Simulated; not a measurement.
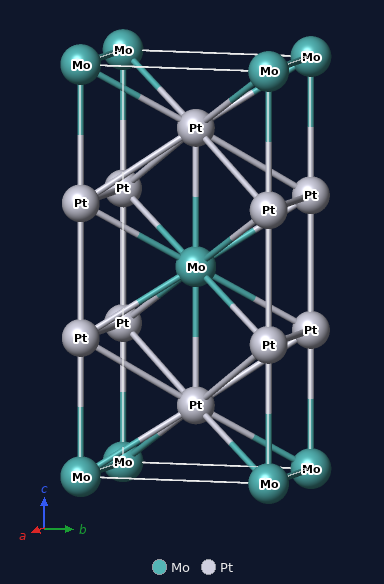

An orthographic ball-and-stick view of the structure, slightly off an axis. One conventional unit cell is framed, with atoms on its boundary repeated. Cell: a = 2.74 Å, b = 3.93 Å, c = 8.26 Å, α = 90.00°, β = 90.00°, γ = 90.00°.

The model was built from a structure as deposited in the Crystallography Open Database. Earlier steps of the study, as a rule a relaxation of our own, may have changed the cell and positions, so they can lie some per cent off the listed ones. An electronic-structure calculation with the program was run on it.

Notes on the structure:

Answer. Formula: MoPt$_{2}$. Space group: Immm (No. 71). Lattice: body-centred orthorhombic. Atoms per cell: 6 (2 Mo, 4 Pt). The coordination shell of Mo holds ten Pt and two Mo in a cuboctahedral arrangement (about 2.8 Å to Pt, 2.7 Å to Mo). The neighbours of Pt are seven Pt and five Mo in a cuboctahedral arrangement (about 2.7 to 2.8 Å to Pt, 2.8 Å to Mo). The bonds build a three-dimensional framework.

Setup: DFT PBEsol, scalar-relativistic, plane waves, PAW; a basis cut at 420 eV, k-points about 0.16 Å⁻¹ apart, Gaussian smearing of 0.1 eV, no spin polarisation.

Metal or not?

Answer. No gap: in this calculation bands cross the Fermi level.

What net charge does each kind of atom have (Bader)?

Answer. Mo +1.01 e; Pt -0.50 e.

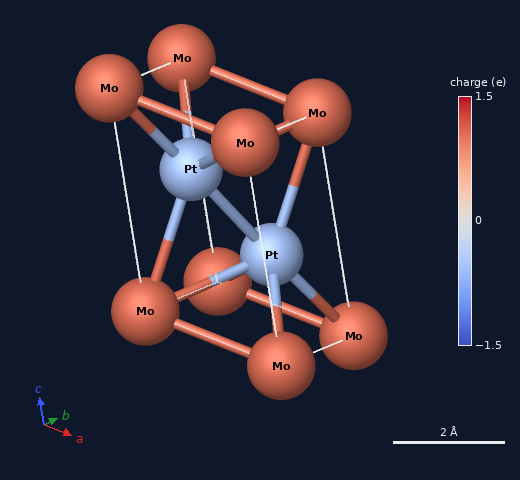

The atoms coloured by those charges. The run's cell of 3 atoms is drawn in a reduced setting, so axes and origin can differ from the first picture.

Has the structure come to rest?

Answer. Yes. All forces vanish to within 0.01 eV/Å. The pressure is 0.0 GPa, close to zero.

The PBEsol single point behind this (3 atoms in its input) took 2.9 min of wall time on one thread of Arm Neoverse V2, with a peak memory of 2.2 GiB. Launch command: `dft run input.yaml --threads 1 --pin off --max-ram 2560MiB --backend cpu --events-out ev --progress --plain --runs-dir out`. The host was shared, and the program was a development build.
